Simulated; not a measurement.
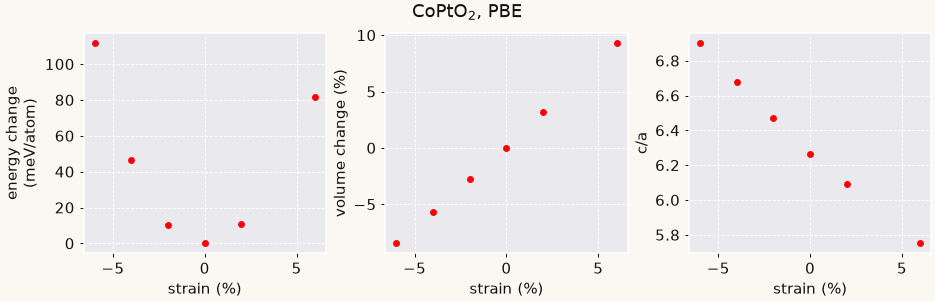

The picture above shows the energy change, volume change and c/a against strain for CoPtO₂, space group R-3m (No. 166).

Structure:
```yaml
crystal:
  lattice:
    - [2.85479, 0.00000, 0.00000]
    - [-1.42739, 2.47232, 0.00000]
    - [0.00000, 0.00000, 17.88325]
  atoms:
    - { symbol: Co, position: [0.66667, 0.33333, 0.83333] }
    - { symbol: Co, position: [0.33333, 0.66667, 0.16667] }
    - { symbol: Co, position: [0.00000, 0.00000, 0.50000] }
    - { symbol: Pt, position: [0.00000, 0.00000, 0.00000] }
    - { symbol: Pt, position: [0.66667, 0.33333, 0.33333] }
    - { symbol: Pt, position: [0.33333, 0.66667, 0.66667] }
    - { symbol: O, position: [0.00000, 0.00000, 0.88765] }
    - { symbol: O, position: [0.33333, 0.66667, 0.77901] }
    - { symbol: O, position: [0.66667, 0.33333, 0.22099] }
    - { symbol: O, position: [0.00000, 0.00000, 0.11235] }
    - { symbol: O, position: [0.33333, 0.66667, 0.55432] }
    - { symbol: O, position: [0.66667, 0.33333, 0.44568] }
```

How it was computed, with an electronic-structure code: energy, stress and cell of a relaxed crystal along a series of strains, atoms and what the cell freedom names relaxed within the symmetry; plane waves with PAW datasets, Γ-centred k mesh; energies extrapolated to zero smearing. Level: PBE, no spin polarisation.

- wave cutoff: 420 eV
- k mesh: 12×12×2
- occupations: Gaussian
- smearing width: 0.1 eV
- strain kind: biaxial in the ab plane
- cell freedom: length and tilt of c free

The point at strain 4 % is left out of the plot. What does the calculation give there?

| strain (%) | energy change (meV/atom) | volume change (%) | c/a |
| --- | --- | --- | --- |
| 4 | 39 | 6.24 | 5.92 |

Limits of the calculation: given cell holds a small stress on this mesh; no spin polarisation, a magnetic state may lie lower; odd electron count without spin.

Wall time of the runs with 12 atoms in the input: PBE single point, 38 s; PBE cell relaxation (6 runs), 5.1 to 6.4 min each. They ran on one thread of Intel Xeon at 2.5 GHz (Skylake/Cascade Lake). Launch command: `dft run input.yaml --threads 1 --pin off --max-ram 2560MiB --backend cpu --events-out ev --progress --plain --runs-dir out`. This isn't a like-for-like benchmark. The hosts were shared, so the times are rough. The program was a development build.
